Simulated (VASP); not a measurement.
System: zincblende SiC, space group F-43m, 2 atoms in the primitive cell.

```
Si C
1.0
     0.00000    2.17911    2.17911
     2.17911    0.00000    2.17911
     2.17911    2.17911    0.00000
Si C
1 1
Direct
  0.75000 0.75000 0.75000
  0.00000 0.00000 0.00000
```

Level of theory: TB-mBJ, VASP PAW PBE potentials, release 64 (Si, C), no spin polarisation, no spin-orbit coupling, 10×10×10 k mesh, 520 eV cutoff, Gaussian smearing of 0.02 eV; code VASP.

What does the calculation give for the electronic structure? The path is Γ–X–W–K–Γ–L–U–W–L–K|U–X.

The material is gapped. The gap along this path is 2.34 eV and indirect, from the valence-band top at Γ to the conduction-band bottom at X; the smallest direct gap is 5.53 eV, at X. Three bands meet at the valence-band top at Γ: it is triply degenerate (spin aside). The direct gaps are 10.57 eV at W, 5.53 eV at X and 7.29 eV at L.

The PAW data sets were made with another functional. This is a model potential built to give gaps, with no total energy. The cell was derived from a database entry in an earlier step, so it needn't be the measured one.

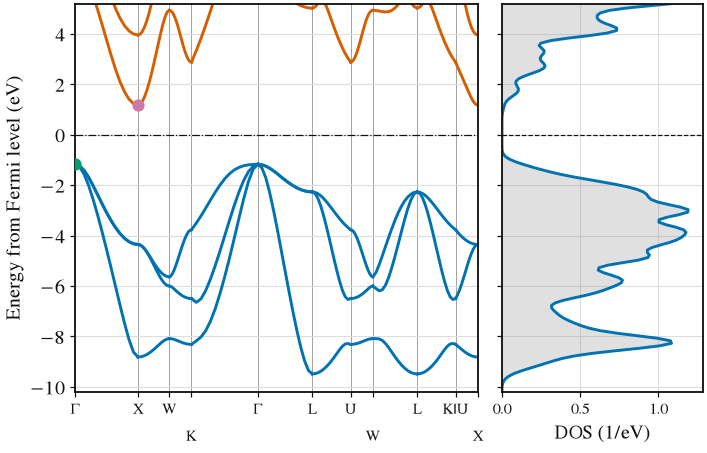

Band structure and density of states. Energies are counted from the Fermi level, put mid-gap where there is a gap. The DOS curve is built from the levels of the k mesh with Gaussians 0.55 eV wide, which also blur the band edges; ripples of that width can come from the mesh.

Run time: the TB-mBJ band structure behind this (2 atoms in its input) took 21 s (wall time) on one MPI rank of Intel Xeon 6975P-C (Granite Rapids). Command: `mpirun -np 1 vasp_std > vasp.out`. The host was shared with other jobs, which can slow a run.
